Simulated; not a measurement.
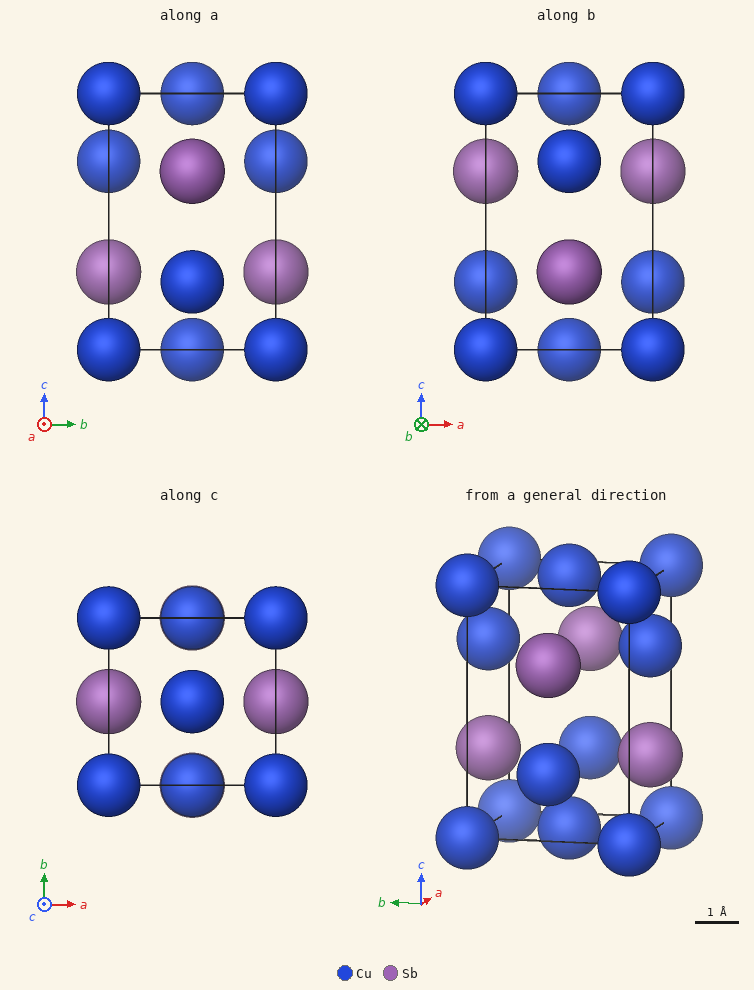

The figure gives a spheres-only picture of the atoms, viewed along the a axis, along the b axis, along the c axis and from a general direction. One conventional unit cell is framed, with atoms on its boundary repeated.

### Which compound is drawn?

Cu2Sb. The cell holds 4 Cu, 2 Sb, counting shared atoms by their share.

### Identify the Bravais lattice.

Primitive tetragonal.

### What space-group symmetry does the structure have?

P4/nmm (No. 129), with Cu on 2a, Cu on 2c and Sb on 2c.

Its origin is a structure as deposited in the Crystallography Open Database. It was relaxed with DFT PBEsol, scalar-relativistic, plane waves, PAW under a constraint or pressure on the cell, so some stress remains.

Cost: the run behind this (6 atoms in its input) needed 67 s on one thread of Intel Xeon 6975P-C (Granite Rapids), with a peak memory of 0.66 GiB. The host was shared, so the time is rough. The program was a development build.
